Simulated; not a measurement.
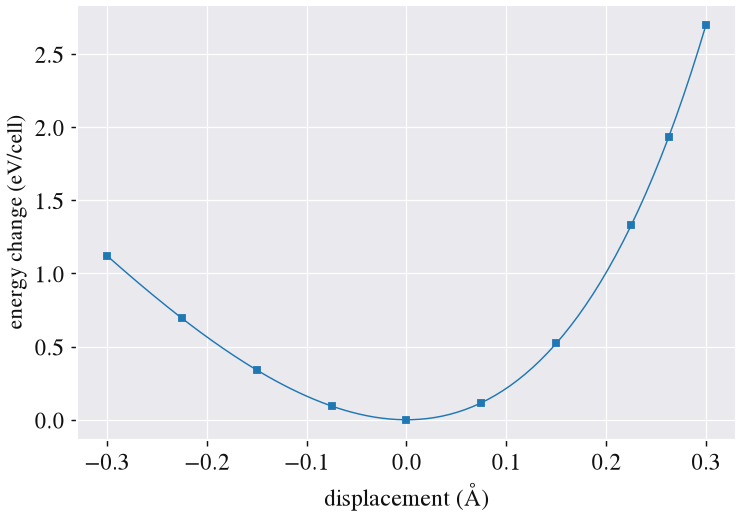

Plotted: energy change against displacement for Al₂O₃, space group Cmc2_1 (No. 36).

The given structure:
```xyz
10
Lattice="4.8172 -2.7339 0.0000 4.8172 2.7339 0.0000 0.0000 0.0000 4.8893" Properties=species:S:1:pos:R:3 pbc="T T T"
Al    8.0188   -0.8817    4.5522
Al    1.6155   -0.8817    4.5522
Al    8.0188    0.8817    2.1076
Al    1.6155    0.8817    2.1076
O     4.8172   -1.5347    2.4071
O     7.5047   -0.6542    2.8683
O     2.1297   -0.6542    2.8683
O     7.5047    0.6542    0.4236
O     2.1297    0.6542    0.4236
O     4.8172    1.5347    4.8517
```

How it was computed, with an electronic-structure code: one atom of a crystal moved along a line, all else fixed, by plane-wave density functional theory with PAW datasets, free energies less that of the undisturbed cell, pressure positive in compression; scalar-relativistic. Level: LDA, no spin polarisation.

wave cutoff 420 eV; k mesh 6×6×6; occupations Gaussian; smearing width 0.05 eV; k shift (0, 0, 0) (mesh steps); start relaxed; moved atom 1; direction (0.9654, −0.1898, 0.179) (Cartesian unit vector).

From this curve and the settings, what does the calculation give for the force along the direction (sum over moved atoms), pressure and gap on the k mesh at the same points?

The force along the direction (sum over moved atoms) falls from 6.1 eV/Å at displacement −0.3000 Å to −23.0 eV/Å at 0.3000 Å, and changes sign near 0.000 Å. The pressure goes from 1.629 GPa at displacement −0.3000 Å to 7.959 GPa at 0.3000 Å, not monotonically, with a low of −0.087 GPa at −0.0750 Å. The gap on the k mesh stays open and runs from 3.329 eV at displacement −0.3000 Å to 4.197 eV at 0.3000 Å, with its largest value, 4.335 eV, at 0.0750 Å.

```csv
displacement (Å),force along the direction (sum over moved atoms) (eV/Å),pressure (GPa),gap on the k mesh (eV)
-0.3000,6.1,1.629,3.329
-0.2250,5.3,0.844,3.583
-0.1500,4.1,0.237,3.836
-0.0750,2.4,-0.087,4.078
0.0000,0.0,-0.006,4.279
0.0750,-3.3,0.624,4.335
0.1500,-7.8,1.983,4.319
0.2250,-14.1,4.313,4.271
0.2625,-18.2,5.944,4.237
0.3000,-23.0,7.959,4.197
```

Cost: 10 of the runs behind this (LDA single point; inputs of 10 atoms) took 29 to 56 s of wall time each (median 43 s), on 2 threads of Intel Xeon at 2.5 GHz (Skylake/Cascade Lake). Launch command: `dft run input.yaml --threads 2 --pin off --max-ram 5120MiB --backend cpu --events-out ev --progress --plain --runs-dir out`. The hosts were shared, and the program was a development build.
